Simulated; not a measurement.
**Al$_{27}$C (cell with a defect): density, localisation and related maps**

Input file:

```
crystal:
  lattice:
    - [-6.0624313821, -6.0624313821, 0.0]
    - [-6.0624313821, 0.0, -6.0624313821]
    - [0.0, -6.0624313821, -6.0624313821]
  atoms:
    - { symbol: Al, position: [0.6666666667, 0.6666666667, 0.6666666667] }
    - { symbol: Al, position: [0.3333333333, 0.6666666667, 0.6666666667] }
    - { symbol: Al, position: [0.0, 0.6666666667, 0.6666666667] }
    - { symbol: Al, position: [0.6666666667, 0.3333333333, 0.6666666667] }
    - { symbol: Al, position: [0.3333333333, 0.3333333333, 0.6666666667] }
    - { symbol: Al, position: [0.0, 0.3333333333, 0.6666666667] }
    - { symbol: Al, position: [0.6666666667, 0.0, 0.6666666667] }
    - { symbol: Al, position: [0.3333333333, 0.0, 0.6666666667] }
    - { symbol: Al, position: [0.0, 0.0, 0.6666666667] }
    - { symbol: Al, position: [0.6666666667, 0.6666666667, 0.3333333333] }
    - { symbol: Al, position: [0.3333333333, 0.6666666667, 0.3333333333] }
    - { symbol: Al, position: [0.0, 0.6666666667, 0.3333333333] }
    - { symbol: Al, position: [0.6666666667, 0.3333333333, 0.3333333333] }
    - { symbol: Al, position: [0.3333333333, 0.3333333333, 0.3333333333] }
    - { symbol: Al, position: [0.0, 0.3333333333, 0.3333333333] }
    - { symbol: Al, position: [0.6666666667, 0.0, 0.3333333333] }
    - { symbol: Al, position: [0.3333333333, 0.0, 0.3333333333] }
    - { symbol: Al, position: [0.0, 0.0, 0.3333333333] }
    - { symbol: Al, position: [0.6666666667, 0.6666666667, 0.0] }
    - { symbol: Al, position: [0.3333333333, 0.6666666667, 0.0] }
    - { symbol: Al, position: [0.0, 0.6666666667, 0.0] }
    - { symbol: Al, position: [0.6666666667, 0.3333333333, 0.0] }
    - { symbol: Al, position: [0.3333333333, 0.3333333333, 0.0] }
    - { symbol: Al, position: [0.0, 0.3333333333, 0.0] }
    - { symbol: Al, position: [0.6666666667, 0.0, 0.0] }
    - { symbol: Al, position: [0.3333333333, 0.0, 0.0] }
    - { symbol: Al, position: [0.0, 0.0, 0.0] }
    - { symbol: C, position: [0.8258091206, 0.8335753686, 0.8231318078] }
basis:
  ecutwfc: 420
  xc_grid: 2
kpoints:
  mp_grid: { grid: [3, 3, 3], shift: [0.0, 0.0, 0.0] }
hamiltonian:
  xc: pbe
scf:
  occupations: { method: gaussian, width: 0.1 }
output:
  forces: true
  stress: false
  eigenvalues: true
  write_density: true
  write_potential: true
  elf: true
  volumetric_format: npy
relax:
  adjacent_minimum: "off"
  f_tol: 0.02
  max_steps: 60
```

Command:

```sh
dft run input.yaml --threads 4 --pin off --max-ram 8192MiB --backend cpu --events-out ev --progress --plain --runs-dir out
```

The fields are those of the relaxed geometry.

Computed without spin polarisation.

Computed with DFT PBE, scalar-relativistic, plane waves, PAW.

The density is the valence pseudo-density of a PAW calculation; it isn't the true density close to the nuclei.

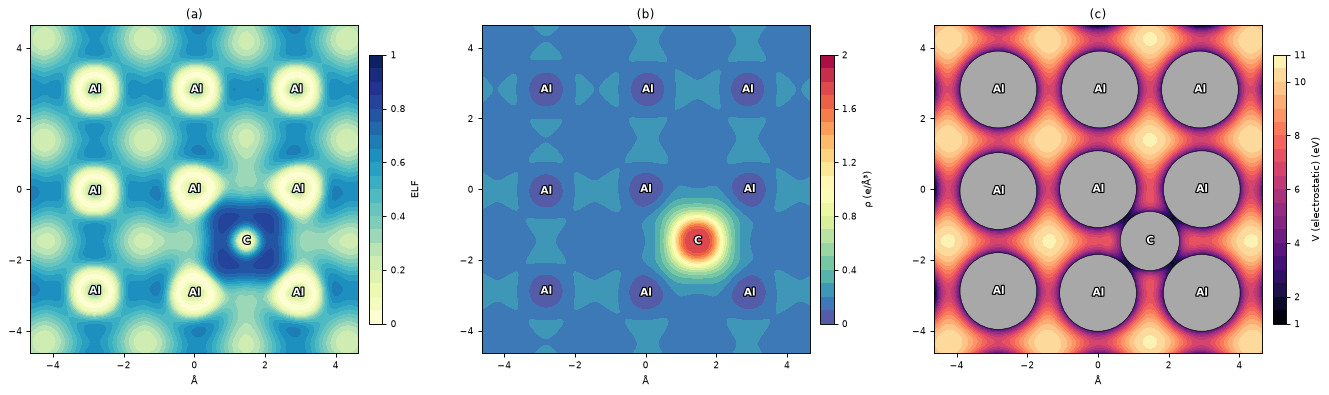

Figure 1. (a) electron localisation function; (b) valence electron density; (c) electrostatic potential energy of an electron on the (011) plane of the calculation cell. Grey discs cover the atomic cores in the potential map.

Read the bonding off the picture.

- The plane passes through Al and C nuclei.
- Al–C (2.07 Å): ρ is about 0.49 e/Å³ halfway; the ELF peaks at about 0.85 in the valence shell of C, 0.8 Å from its nucleus, and is about 0.80 at the midpoint.
- Al–Al (2.82 Å): ρ at the midpoint is about 0.21 e/Å³; the ELF peaks at about 0.65 between the atoms.
- Al–Al (2.87 Å): the density is about 0.2 e/Å³ at the midpoint; the ELF peaks at about 0.65 between the atoms.
- Al–Al (2.93 Å): ρ is about 0.2 e/Å³ halfway; the ELF is about 0.35 at the midpoint.
- Between the atoms the lowest density in this plane is 0.11 e/Å³.
- Outside the cores the potential energy rises away from the atoms and is highest about 2.0 Å from the nearest atoms; its zero is arbitrary.

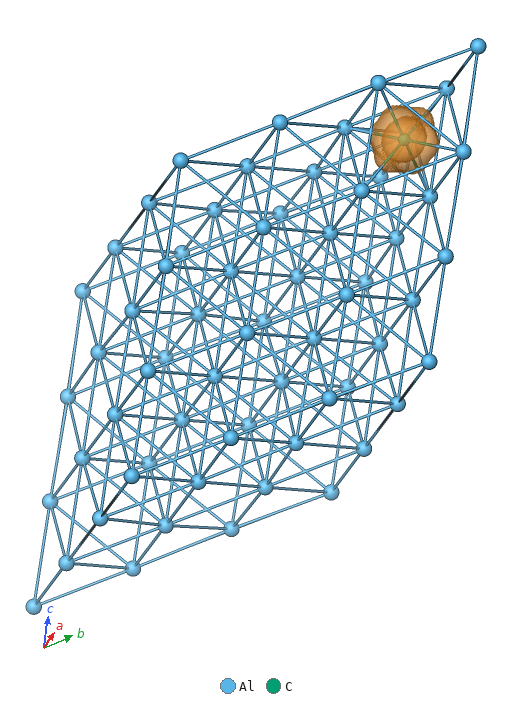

Figure 2. Isosurface of the ELF at 0.75 (orange), seen at an oblique angle. Core shells and regions of very low density are left out. Sticks mark near contacts.

Where are the electrons localised?

The surface consists of one region on C in which the atom's valence shell and bonds are merged, counted in one cell of 28 atoms. Any copies at cell faces, edges or corners count once.

Metal or insulator at this level of theory?

It has no gap at the Fermi level in this calculation.

Time and hardware: a run of the PBE relaxation behind this (28 atoms in its input) needed 71 s on 4 threads of Arm Neoverse V1, with a peak memory of 1.1 GiB. The host was shared with other jobs. The program was a development build.
